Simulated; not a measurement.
# KSc2F7: normal modes, part 3 of 3

Aim: for KSc2F7, relax the cell and get the zone-centre phonons.

DFT PBE, scalar-relativistic, plane waves, PAW. The steps go on from the part before.

### 4 The same system, input altered

input.yaml reads:

```yaml
crystal:
  lattice:
    - [3.2972196354, -5.3877037036, 0.0]
    - [3.2972196354, 5.3877037036, 0.0]
    - [0.0, 0.0, 4.0810243623]
  atoms:
    - { symbol: K, position: [0.0, 0.0, 0.0] }
    - { symbol: Sc, position: [0.3077259848, 0.6922740152, 0.5] }
    - { symbol: Sc, position: [0.6922740152, 0.3077259848, 0.5] }
    - { symbol: F, position: [0.299972919, 0.700027081, 0.0] }
    - { symbol: F, position: [0.700027081, 0.299972919, 0.0] }
    - { symbol: F, position: [0.3349646138, 0.0433276611, 0.5] }
    - { symbol: F, position: [0.6650353862, 0.9566723389, 0.5] }
    - { symbol: F, position: [0.0433276611, 0.3349646138, 0.5] }
    - { symbol: F, position: [0.9566723389, 0.6650353862, 0.5] }
    - { symbol: F, position: [0.5, 0.5, 0.5] }
kpoints:
  mp_grid: { grid: [4, 4, 6] }
hamiltonian:
  xc: pbe
scf:
  occupations: { method: gaussian, width: 0.02 }
  convergence: { dr2_threshold: 0.0001 }
output:
  forces: true
  eigenvalues: true
  stress: true
accuracy: high
```

The run is started by

```sh
dft run input.yaml --threads 2 --pin off --max-ram 5120MiB --backend cpu --events-out ev --progress --plain --runs-dir out
```

Output, shortened:

```text
Warning: scf.convergence.dr2_threshold = 1e-4 eV is looser than this run's default, which is 1e-7 eV or tighter. The error in the forces grows as the threshold's square root, so leave the key out unless less accurate forces are enough
Warning: output.stress: scf.convergence.dr2_threshold = 1e-4 eV is looser than the 1e-9 eV advised for a printed stress (1e-10 eV for each atom of the cell: 10). What an SCF threshold leaves in a stress goes as its square root, and in the free energy as the threshold itself, and one [...]
Warning: RAYON_NUM_THREADS=2 ignored (pool sized by the plan → 2); use --threads N
[...]
Pseudopotentials: kind: paw
[...]
Fermi energy:    4.849403 eV
[...]
--- Forces (eV/Å), atoms counted from 1 ---
  atom   1  K      0.00000000     0.00000000     0.00000000
  atom   2  Sc     0.00000000    -0.00036166     0.00000000
  atom   3  Sc     0.00000000     0.00036166     0.00000000
  atom   4  F      0.00000000    -0.00017537     0.00000000
  atom   5  F      0.00000000     0.00017537     0.00000000
  atom   6  F      0.00092064     0.00004231     0.00000000
  atom   7  F     -0.00092064    -0.00004231     0.00000000
  atom   8  F      0.00092064    -0.00004231     0.00000000
[...]
--- Stress (GPa, compression-positive) ---
        0.018625       0.000000      -0.000000
        0.000000       0.047617       0.000000
       -0.000000       0.000000       0.033030
  P = ⅓ Tr σ = 0.0331 GPa (0.331 kbar)
--- Band table (eV; the first three rows and the last of 28) ---
[...]
```

Run time: 2.9 s. Hardware: 2 threads of Intel Xeon 6975P-C (Granite Rapids), shared host; peak memory 0.54 GiB.

### 5 A look at that input

This run ends as converged, with warnings (force scf threshold loose, stress scf threshold loose). Its log warns: «scf.convergence.dr2_threshold = 1e-4 eV is looser than this run's default, which is 1e-7 eV or tighter. The error in the forces grows as the threshold's square root ...»

The threshold asked is loose, but the program put off the close and ended at dr2 = 1.6e-7, so little accuracy was lost here.

To undo it: delete scf.convergence.dr2_threshold (the default then holds).

| run | ending | energy change | pressure (GPa) | gap (eV) | force (eV/Å) | cycles | time |
| --- | --- | --- | --- | --- | --- | --- | --- |
| step 3 | converged | 0 | 0.0 | 5.76 | 0.00 | - | 27 s |
| altered | converged | 0.0 meV/atom | 0.0 | 5.76 | 0.00 | 6 | 2.9 s |

Changing the convergence setting and accuracy level leaves the energy as it was (0.0 meV/atom).

### 6 Zero of the scan

input.yaml reads:

```yaml
crystal:
  lattice:
    - [3.2972196354, -5.3877037036, 0.0]
    - [3.2972196354, 5.3877037036, 0.0]
    - [0.0, 0.0, 4.0810243623]
  atoms:
    - { symbol: K, position: [0.0, 0.0, 0.0] }
    - { symbol: Sc, position: [0.3077259848, 0.6922740152, 0.5] }
    - { symbol: Sc, position: [0.6922740152, 0.3077259848, 0.5] }
    - { symbol: F, position: [0.299972919, 0.700027081, 0.0] }
    - { symbol: F, position: [0.700027081, 0.299972919, 0.0] }
    - { symbol: F, position: [0.3349646138, 0.0433276611, 0.5] }
    - { symbol: F, position: [0.6650353862, 0.9566723389, 0.5] }
    - { symbol: F, position: [0.0433276611, 0.3349646138, 0.5] }
    - { symbol: F, position: [0.9566723389, 0.6650353862, 0.5] }
    - { symbol: F, position: [0.5, 0.5, 0.5] }
basis:
  ecutwfc: 420
kpoints:
  mp_grid: { grid: [4, 4, 6] }
hamiltonian:
  xc: pbe
scf:
  occupations: { method: gaussian, width: 0.05 }
output:
  forces: true
  stress: true
  eigenvalues: true
  write_density: true
  write_potential: true
  elf: true
  volumetric_format: npy
```

The run is started by

```sh
dft run input.yaml --threads 2 --pin off --max-ram 5120MiB --backend cpu --events-out ev --progress --plain --runs-dir out
```

Output:

```text
Warning: RAYON_NUM_THREADS=2 ignored (pool sized by the plan → 2); use --threads N
[... 10 set-up lines as earlier in the session ...]
Crystal: 10 atoms, lattice volume = 144.994 Å³
Basis set: ecut = 420 eV, 2837 PW (Γ), exchange–correlation on 90×90×60 points (8 copies of the dense FFT grid, shifted against one another)
Bands: 50, of which v1, the nominal top of the filled ones, is band 40 counted from 1 (39 counted from 0)
[... 1 set-up line as earlier in the session ...]
Space group: Cmmm (ITA 65), of the structure as read, at distance tolerance 5.3e-5 Å
k-points: 28 of 96
[... 10 set-up lines as earlier in the session ...]
SCF iter   1: F=—  HF=-11486.058665 eV  |F-HF|=—  |Δ(HF+E_count)|=         —  Δρ=1.77e-3  dr2=3.53e-3  ethr=1.77e-3  ⟨swp⟩=6.4  Hψ=5700  notcnv=0
preconditioner: auto → Resta (q_TF=auto, 2.471 Å⁻¹)  ε∞=3.5  [insulator: Δε(μ)=5.729 eV  Ē_g=17.143 eV  σ=0.050 eV  W_gap=1.00  n_scr=36 (ndim 8)  ℏωp=26.9 eV  f_vac=0.167  D(μ)=0.00/eV (n_scr^D=0)  ε∞_Penn≈3.5]
SCF iter   2: F=—  HF=-11486.058737 eV  |F-HF|=—  |Δ(HF+E_count)|=   7.28e-5  Δρ=8.94e-4  dr2=5.65e-4  ethr=4.41e-6  ⟨swp⟩=2.0  Hψ=2169  notcnv=0  defer=2
SCF iter   3: F=—  HF=-11486.059071 eV  |F-HF|=—  |Δ(HF+E_count)|=   3.33e-4  Δρ=4.07e-4  dr2=1.94e-4  ethr=7.06e-7  ⟨swp⟩=2.3  Hψ=2128  notcnv=0  defer=2
SCF iter   4: F=—  HF=-11486.059206 eV  |F-HF|=—  |Δ(HF+E_count)|=   1.35e-4  Δρ=6.12e-5  dr2=5.18e-6  ethr=2.43e-7  ⟨swp⟩=2.0  Hψ=2263  notcnv=0  defer=2
SCF iter   5: F=—  HF=-11486.059905 eV  |F-HF|=—  |Δ(HF+E_count)|=   6.99e-4  Δρ=2.66e-5  dr2=6.24e-7  ethr=6.47e-9  ⟨swp⟩=2.0  Hψ=2413  notcnv=0  defer=2
SCF iter   6: F=—  HF=-11486.059905 eV  |F-HF|=—  |Δ(HF+E_count)|=   2.15e-7  Δρ=1.45e-5  dr2=1.97e-7  ethr=1.25e-10  ⟨swp⟩=11.9  Hψ=9563  notcnv=0
SCF iter   7: F=-11486.059905 eV  HF=-11486.059905 eV  |F-HF|=1.96e-9  |Δ(HF+E_count)|=   1.59e-8  Δρ=4.25e-6  dr2=2.27e-8  ethr=1.25e-10  ⟨swp⟩=7.2  Hψ=7597  notcnv=0
SCF 1 converged in 7 iterations: F = -11486.059905 eV  dr2 = 2.27e-8
SCF converged after 7 iterations
Free energy (F): -11486.059905 eV
Harris-Foulkes:  -11486.059905 eV  (|F-HF|=1.96e-9)
Internal energy: -11486.059905 eV  (E = F + TS)
E sigma→0 (E₀):  -11486.059905 eV
Fermi energy:    4.849370 eV
--- Per-component energies (eV) ---
  E_band       = -781.605620
  E_kinetic    = 2225.089506
  E_local      = -7126.544712  (includes V_loc(G=0)·N_el)
  E_nonlocal   = 679.122024
  E_hartree    = 2651.120058
  E_xc         = -907.139737
  E_vxc        = -1145.159725  (∫ρ·V_xc dr)
  E_paw        = -4092.130401  (= ΣΔE_a)
  E_vpaw       = -716.372811  (= ΣTr[D̂ρ^β])
  E_aug_tail   = 0.014590  (compensation charges beyond the density's cutoff)
  E_ewald      = -4915.591234
  E_smearing   = -0.000000  (= −TS)
  E_closure    = -0.000000  (closes the sum)
  Σ components = -11486.059905   (vs F -11486.059905, Δ=0.00e0)
--- Forces (eV/Å), atoms counted from 1 ---
  atom   1  K     -0.00000000     0.00000000     0.00000000
  atom   2  Sc     0.00000000    -0.00032189     0.00000000
  atom   3  Sc     0.00000000     0.00032189     0.00000000
  atom   4  F      0.00000000    -0.00018699     0.00000000
  atom   5  F      0.00000000     0.00018699     0.00000000
  atom   6  F      0.00093781     0.00001747     0.00000000
  atom   7  F     -0.00093781    -0.00001747     0.00000000
  atom   8  F      0.00093781    -0.00001747     0.00000000
  atom   9  F     -0.00093781     0.00001747    -0.00000000
  atom  10  F      0.00000000    -0.00000000     0.00000000
  max |Σ_I F_I| component: 1.08e-19 eV/Å
--- Stress (GPa, compression-positive) ---
        0.018580       0.000000      -0.000000
        0.000000       0.047514       0.000000
       -0.000000       0.000000       0.033023
  P = ⅓ Tr σ = 0.0330 GPa (0.330 kbar)
--- Band table (eV; the first three rows and the last of 28) ---
  k-point 0: bands = ["-44.5879", "-44.5741", "-23.8075", "-23.4696", "-23.3324", "-23.2833", "-23.2715", "-23.2660", "-23.1221", "-18.6058", "-18.5301", "-18.1911", "-17.5406", "-17.4868", "-17.4130", "-17.3711", "-7.3112", "-7.3096", "-7.1946", "-1.1997", "-1.0332", "-0.3822", "-0.2197", "-0.2116", "-0.0545", "0.0984", "0.1071", "0.2469", "0.5695", "0.6436", "0.6752", "0.7566", "0.9237", "0.9493", "1.0312", "1.0954", "1.2683", "1.7615", "1.8810", "1.9403", "7.9616", "8.0559", "8.1171", "8.1839", "9.0402", "9.0709", "9.2766", "9.3268", "9.6571", "9.7932"]
  k-point 1: bands = ["-44.5870", "-44.5732", "-23.8041", "-23.4685", "-23.3812", "-23.3678", "-23.3308", "-23.2645", "-23.1213", "-18.4386", "-18.3466", "-18.1759", "-17.5382", "-17.4848", "-17.4124", "-17.3697", "-7.3185", "-7.3122", "-7.2236", "-1.2029", "-0.9957", "-0.6754", "-0.4692", "-0.3246", "-0.2198", "0.0033", "0.0497", "0.1146", "0.3920", "0.4025", "0.6540", "0.7318", "0.8882", "1.1246", "1.1807", "1.2067", "1.2843", "1.7477", "1.8666", "1.9330", "8.1334", "8.2053", "8.2608", "8.3377", "9.0506", "9.3397", "9.3946", "9.7202", "9.8035", "9.8634"]
  k-point 2: bands = ["-44.5853", "-44.5714", "-23.7977", "-23.5582", "-23.5438", "-23.4662", "-23.3297", "-23.2625", "-23.1197", "-18.2615", "-17.9980", "-17.9887", "-17.5335", "-17.4810", "-17.4112", "-17.3669", "-7.3332", "-7.3173", "-7.2802", "-1.3078", "-1.3050", "-1.1114", "-0.9016", "-0.6392", "-0.2863", "-0.1341", "-0.0729", "0.1537", "0.1672", "0.2822", "0.4217", "0.4507", "0.9784", "1.2995", "1.3314", "1.3721", "1.3755", "1.7182", "1.8388", "1.9220", "8.4777", "8.5308", "8.5786", "8.6643", "9.0707", "9.4416", "9.4817", "9.8130", "10.4071", "10.7931"]
  k-point 27: bands = ["-44.5831", "-44.5718", "-23.7933", "-23.6402", "-23.6262", "-23.4679", "-23.3951", "-23.1973", "-23.1170", "-18.0775", "-17.8378", "-17.8135", "-17.6346", "-17.4937", "-17.4415", "-17.3983", "-7.3387", "-7.3226", "-7.2908", "-1.6156", "-1.5821", "-0.8742", "-0.8134", "-0.7687", "-0.6735", "-0.6177", "-0.2426", "-0.0736", "0.3030", "0.3642", "0.7509", "0.7933", "1.1625", "1.1849", "1.2796", "1.3286", "1.3426", "1.4591", "1.9319", "1.9705", "8.4564", "8.6717", "8.7511", "8.8315", "8.9428", "8.9799", "9.8842", "10.2967", "11.0751", "11.1870"]
```

Run time: 4.1 s. Hardware: 2 threads of Intel Xeon 6975P-C (Granite Rapids), shared host; peak memory 0.54 GiB.

Axes a, b and c in the maps are those of this run's conventional cell (a, b, c = 6.594, 10.775, 4.081 Å).

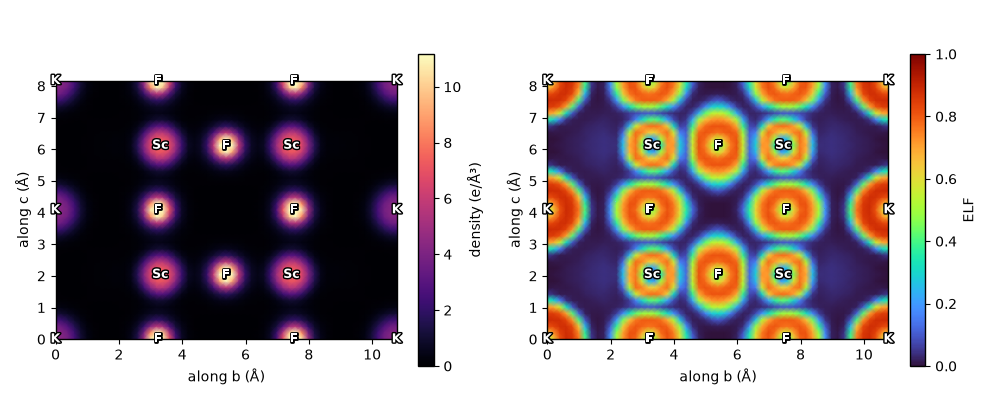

Density (left) and ELF (right) in a lattice plane of the grid's cell (edges 10.78 and 4.08 Å, at 0.000 of the third edge), which holds K and Sc and F. Only atoms in the plane are labelled; the density scale stops at 11.17 e/Å³. Both are smooth fields of the valence electrons: close to the nuclei they are not physical.

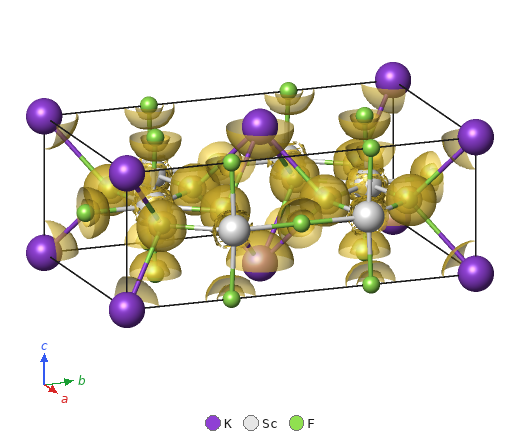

Surface of ELF = 0.77, drawn in one cell.

Outside the cores ELF peaks at 0.83 in the shell around F, 0.6 Å from F.

Reference values: F = -11486.0599 eV; pressure 0.03 GPa; largest force 0.001 eV/Å; gap on the mesh 5.76 eV.

### 7 Variant: dr2_threshold 1.0e-09

Changes to input.yaml since step 6:

```diff
@@ -24,9 +24,6 @@
   occupations: { method: gaussian, width: 0.05 }
+  convergence: { dr2_threshold: 1.0e-09 }
 output:
   forces: true
+  eigenvalues: true
   stress: true
-  eigenvalues: true
-  write_density: true
-  write_potential: true
-  elf: true
-  volumetric_format: npy
```

The run is started by

```sh
dft run input.yaml --threads 2 --pin off --max-ram 5120MiB --backend cpu --events-out ev --progress --plain --runs-dir out
```

Output, shortened:

```text
Warning: RAYON_NUM_THREADS=2 ignored (pool sized by the plan → 2); use --threads N
[...]
[... 5 set-up lines as earlier in the session ...]
[...]
Crystal: 10 atoms, lattice volume = 144.994 Å³
[...]
  atom   5  F      0.00000000     0.00018784     0.00000000
  atom   6  F      0.00093604     0.00000944     0.00000000
  atom   7  F     -0.00093604    -0.00000944     0.00000000
  atom   8  F      0.00093604    -0.00000944     0.00000000
[...]
--- Stress (GPa, compression-positive) ---
        0.018488       0.000000      -0.000000
        0.000000       0.047444       0.000000
       -0.000000       0.000000       0.032928
  P = ⅓ Tr σ = 0.0330 GPa (0.330 kbar)
--- Band table (eV; the first three rows and the last of 28) ---
[...]
```

Run time: 3.3 s. Hardware: 2 threads of Intel Xeon 6975P-C (Granite Rapids), shared host; peak memory 0.54 GiB.

| run | ending | energy change | pressure (GPa) | gap (eV) | force (eV/Å) | cycles | time |
| --- | --- | --- | --- | --- | --- | --- | --- |
| step 6 | converged | 0 | 0.0 | 5.76 | 0.00 | 7 | 4.1 s |
| variant | converged | 0.0 meV/atom | 0.0 | 5.76 | 0.00 | 9 | 3.3 s |

The changed convergence setting doesn't alter the result here (within 0.5 meV/atom).

### 8 Harmonic modes of this cell

Changes to input.yaml since step 6:

```diff
@@ -25,8 +25,8 @@
 output:
-  forces: true
-  stress: true
   eigenvalues: true
-  write_density: true
-  write_potential: true
-  elf: true
-  volumetric_format: npy
+phonons:
+  method: fd
+  supercell: [1, 1, 1]
+  amplitude: 0.02
+  eigenvectors: true
+  dielectric: false
```

The run is started by

```sh
dft run input.yaml --threads 2 --pin off --max-ram 5120MiB --backend cpu --events-out ev --progress --plain --runs-dir out
```

Output, shortened:

```text
Warning: RAYON_NUM_THREADS=2 ignored (pool sized by the plan → 2); use --threads N
[...]
[... 5 set-up lines as earlier in the session ...]
[...]
Crystal: 10 atoms, lattice volume = 144.994 Å³
[...]
  Γ frequencies (cm⁻¹): 0.00 0.00 0.00 78.77 91.68 98.03 102.12 121.55 129.98 142.21 150.26 157.98 163.27 169.79 182.85 185.56 238.96 267.69 296.40 309.47 329.44 346.07 349.07 359.26 362.67 420.93 424.22 427.74 463.14 508.83
  density of states and harmonic sums: on the 11×11×15 q-mesh, interpolated from the force constants of a 1×1×1 supercell (no non-analytic term)
  largest difference from the sums on the solved wave vectors: F 5.04e-1 eV, S 7.62e-4 and C_V 2.58e-4 eV/K
[...]
```

It took 72 s on 2 threads of Intel Xeon 6975P-C (Granite Rapids), shared host; peak memory 0.66 GiB.

Wavenumbers in cm⁻¹, from the file of eigenvectors (i: imaginary; no LO–TO term): 1: 0, 2: 0, 3: 0, 4: 79, 5: 92, 6: 98, 7: 102, 8: 122, 9: 130, 10: 142, 11: 150, 12: 158, 13: 163, 14: 170, 15: 183, 16: 186, 17: 239, 18: 268, 19: 296, 20: 309, 21: 329, 22: 346, 23: 349, 24: 359, 25: 363, 26: 421, 27: 424, 28: 428, 29: 463, 30: 509. Three modes near zero are the rigid translations.

### 9 What came out

This closing draws on all 3 parts. Changes of volume or cell count from the first structure of part 1.

| quantity | value |
| --- | --- |
| relaxed cell (conventional) | a = 6.594 Å, b = 10.775 Å, c = 4.081 Å, α = 90.00°, β = 90.00°, γ = 90.00° |
| space group (0.01 Å) | Cmmm (No. 65) |
| volume | 14.50 Å³/atom |
| formation energy (elements from runs with the same settings, not shown) | -3.75 eV/atom |
| modes | 30 from 0 to 509 cm⁻¹ |
| step 4, run with dr2_threshold 0.0001, accuracy high, ecutwfc left out (against step 3) | converged, 6 SCF cycles |
| step 7, run with dr2_threshold 1.0e-09 (against step 6) | 0.0 meV/atom |

The relaxed volume is 3.4 % larger than at the start. No mode of this cell is imaginary beyond 10 cm⁻¹; other wave vectors were not probed.
